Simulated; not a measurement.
ZrO2

Input

```
crystal:
  lattice:
    - [6.5904780821, -1.979404129, 0.0]
    - [6.5904780821, 1.979404129, 0.0]
    - [-2.0624315687, 0.0, 6.6990869888]
  atoms:
    - { symbol: Zr, position: [0.89897747, 0.89897747, 0.78825002] }
    - { symbol: Zr, position: [0.80723488, 0.80723488, 0.21204798] }
    - { symbol: Zr, position: [0.19276512, 0.19276512, 0.78795202] }
    - { symbol: Zr, position: [0.10102253, 0.10102253, 0.21174998] }
    - { symbol: O, position: [0.94100373, 0.94100373, 0.12188958] }
    - { symbol: O, position: [0.35592178, 0.35592178, 0.79074856] }
    - { symbol: O, position: [0.8701711, 0.8701711, 0.49545385] }
    - { symbol: O, position: [0.73976128, 0.73976128, 0.85403221] }
    - { symbol: O, position: [0.26023872, 0.26023872, 0.14596779] }
    - { symbol: O, position: [0.1298289, 0.1298289, 0.50454615] }
    - { symbol: O, position: [0.64407822, 0.64407822, 0.20925144] }
    - { symbol: O, position: [0.05899627, 0.05899627, 0.87811042] }
hamiltonian:
  xc: pbe
  pseudopotentials: { kind: paw }
kpoints:
  mp_grid: { grid: [7, 7, 4] }
scf:
  occupations: { method: fermi_dirac, width: 0.05 }
output:
  forces: true
  stress: true
  eigenvalues: true
  write_density: true
  write_potential: true
  elf: true
  volumetric_format: npy
```

Launched as:

```sh
dft run input.yaml --threads 4 --pin off --max-ram 11264MiB --backend cpu --events-out ev --progress --plain --runs-dir out
```

Below, planes, directions and counts refer to the conventional cell (a = 13.18 Å, b = 3.96 Å, c = 7.01 Å, α = 90.00°, β = 107.11°, γ = 90.00°).

Space group C2/m; a cell that goes back to a database of computed crystals (as listed there, or changed since), not necessarily the ambient phase; computed pressure about 6 GPa in this cell.

The calculation used an electronic-structure code, Kohn-Sham DFT of a periodic cell, PBE, built-in PAW.

Q: Predict the valence pseudo-density and electron localisation function between the atoms.

A: Zr–O (1.91 Å): the density is about 1.1 e/Å³ at the midpoint; the ELF peaks at about 0.80 in the valence shell of O, 0.6 Å from its nucleus, and drops to about 0.30 between the two atoms; no shared electron pair shows on this line.
Zr–O (1.97 Å): the density is about 0.91 e/Å³ at the midpoint; the ELF peaks at about 0.85 in the valence shell of O, 0.6 Å from its nucleus, and drops to about 0.25 between the two atoms; no shared electron pair shows on this line.
Zr–O (2.02 Å): ρ is about 0.82 e/Å³ halfway; the ELF peaks at about 0.85 in the valence shell of O, 0.6 Å from its nucleus, and drops to about 0.25 between the two atoms (no localised pair shows between them).
Zr–O (2.04 Å): ρ at the midpoint is about 0.77 e/Å³; the ELF peaks at about 0.85 in the valence shell of O, 0.6 Å from its nucleus, and drops to about 0.20 between the two atoms; no localised pair shows between them.

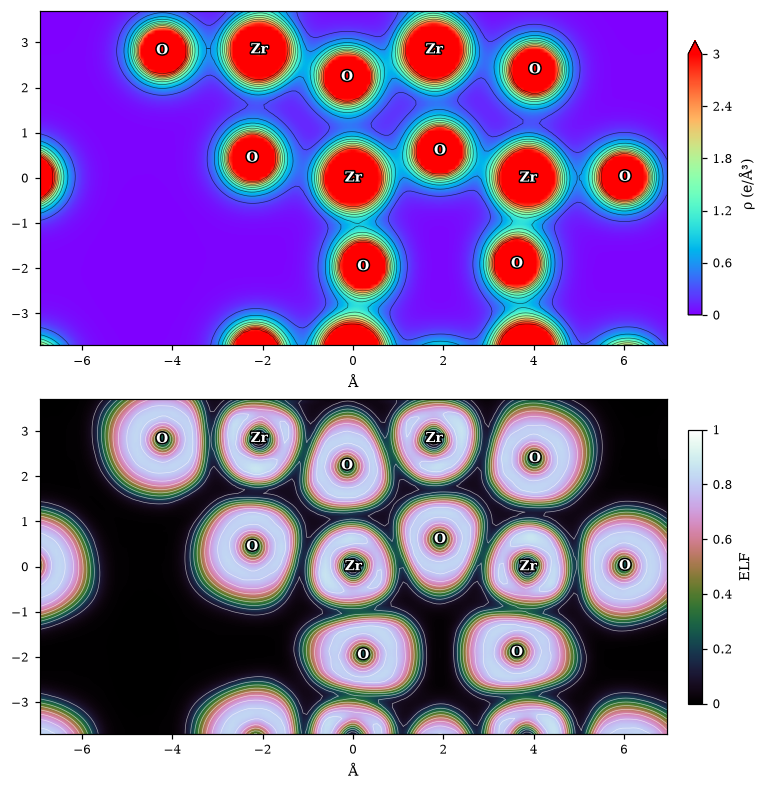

Computed valence pseudo-density and electron localisation function on the (010) plane of the conventional cell, in this order. 

The density is the valence pseudo-density of a PAW calculation; it isn't the true density close to the nuclei.

Time and hardware: the PBE single point behind this (12 atoms in its input) took 11 s on 4 threads of Arm Neoverse V2, with a peak memory of 0.86 GiB. The host was shared with other jobs. The program was a development build.
